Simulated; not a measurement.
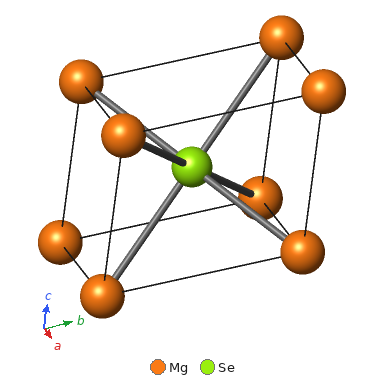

System: MgSe, space group Fm-3m (No. 225). The picture shows the cell.

Starting cell:
```xyz
2
Lattice="0.0000 2.7255 2.7255 2.7255 0.0000 2.7255 2.7255 2.7255 0.0000" Properties=species:S:1:pos:R:3 pbc="T T T"
Mg    0.0000    0.0000    0.0000
Se    2.7255    2.7255    2.7255
```

Calculation: all atoms of one element of a crystal moved along a line, all else fixed, by plane-wave density functional theory with PAW datasets, free energies less that of the undisturbed cell; scalar-relativistic. Level: PBE, no spin polarisation.

wave cutoff 420 eV; k mesh 8×8×8; occupations Gaussian; smearing width 0.05 eV; k shift (0, 0, 0) (mesh steps); start as given; moved element Se; direction (0, 0, −1) (Cartesian unit vector).

The points at displacement −0.225, −0.075, 0.15 and 0.3 follow from computed ones by symmetry.

What does the calculation give for the energy change against displacement? The displacement takes the values −0.3000, −0.2250, −0.1500, −0.0750, 0.0000, 0.0375, 0.0750, 0.1125, 0.1500, 0.1875, 0.2250, 0.2625, 0.3000 Å.

The energy rises on both sides of the starting structure, which is therefore the lowest of these points. The energy change is 0.1410 eV/cell at displacement −0.3000 Å and 0.1410 eV/cell at 0.3000 Å; the lowest computed point is at displacement 0.0000 Å (0.0000 eV/cell). The harmonic force constant k (E = k x²/2 near the start) is 2.48 eV/Å².

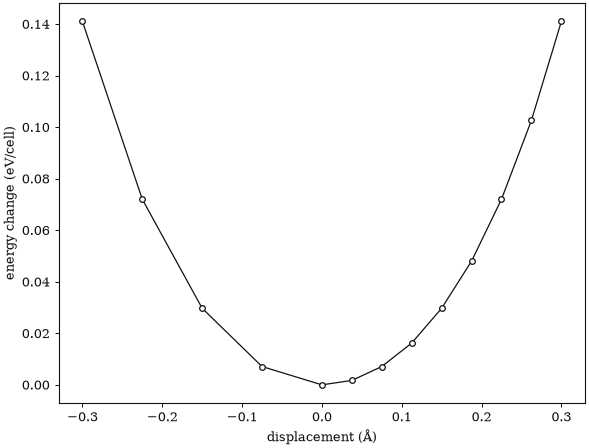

Note: reference crystal is not relaxed.

Time and hardware: 9 of the runs behind this (PBE single point; inputs of 2 atoms) took 1.3 to 4.1 s of wall time each (median 3.6 s), on one thread of Arm Neoverse V1. Launch command: `dft run input.yaml --threads 1 --pin off --max-ram 2560MiB --backend cpu --events-out ev --progress --plain --runs-dir out`. The hosts were shared with other jobs. The program was a development build.
